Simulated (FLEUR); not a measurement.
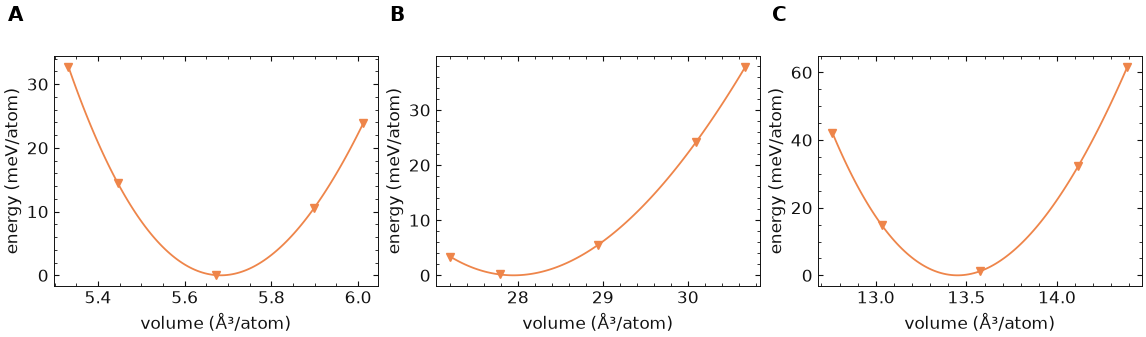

Each panel shows the energy against volume for one of these solids: C, P6_3/mmc (No. 194); CdSe, F-43m (No. 216); Ru, P6_3/mmc (No. 194).

Calculation (FLEUR MaX-R8.1 (later development tree)): all-electron LAPW DFT, no spin polarisation; energies at scaled volumes of the given cell, shape and fractions fixed, counted from the fit's minimum, third-order Birch-Murnaghan fit. Level: Wigner.

> Match the panels to the solids.

A is C (energy from 0.03 meV/atom to 32.73 meV/atom, V0 5.683 Å³/atom, B0 438 GPa); B is CdSe (energy from 0.15 meV/atom to 37.89 meV/atom, V0 27.95 Å³/atom, B0 52.7 GPa); C is Ru (energy from 1.20 meV/atom to 61.72 meV/atom, V0 13.45 Å³/atom, B0 344 GPa).

For C, limits of the calculation: the atomic fractions, and in a volume scan the shape, are frozen while scaling, which makes layered, chain and framework solids too stiff.

For Ru, limits of the calculation: the atomic fractions, and in a volume scan the shape, are frozen while scaling, which makes layered, chain and framework solids too stiff.
